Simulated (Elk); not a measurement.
Structure data:

```
Dy As
1.0
     5.78000    0.00000    0.00000
     0.00000    5.78000    0.00000
     0.00000    0.00000    5.78000
Dy As
4 4
Direct
  0.00000 0.00000 0.00000
  0.00000 0.50000 0.50000
  0.50000 0.00000 0.50000
  0.50000 0.50000 0.00000
  0.50000 0.00000 0.00000
  0.50000 0.50000 0.50000
  0.00000 0.00000 0.50000
  0.00000 0.50000 0.00000
```

Q: Say what kind of structure these coordinates give.

A: The solid is DyAs. It belongs to space group Fm-3m (No. 225) and has a face-centred cubic lattice. The structure is of the kind named rock salt (NaCl type). With Z = 4, the cell contains 4 Dy, 4 As. The Dy atoms are each bonded to six As in an octahedral arrangement at 2.89 Å. Each As atom has six Dy in an octahedral arrangement at 2.89 Å around it. The bonds build a three-dimensional framework.

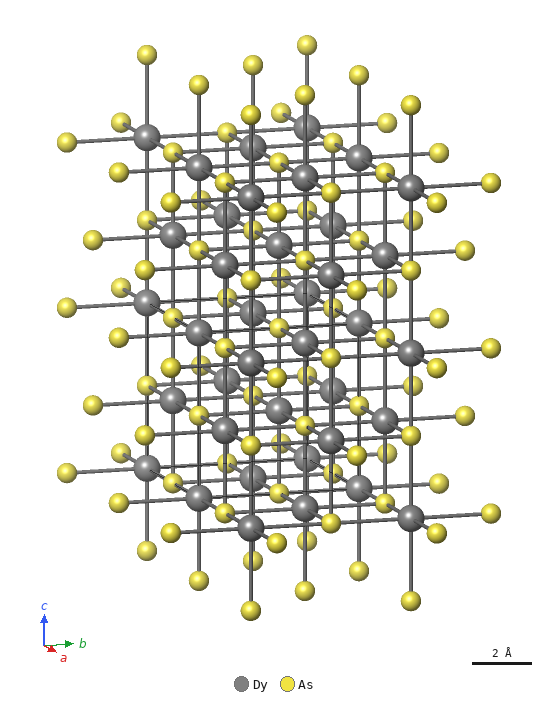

View slightly off an axis, drawn as a ball-and-stick model. A block of 2×1×2 cells is shown, with one conventional unit cell in solid outline. A few atoms beyond the faces are included. Colours: dysprosium grey, arsenic yellow.

It goes back to a structure as deposited in the Crystallography Open Database. Earlier steps of the study may have refined or changed the cell and positions. It was run through Elk as a DFT input.

The Elk run behind this (2 atoms in its input) took 80 s of wall time on one thread (processor not recorded).
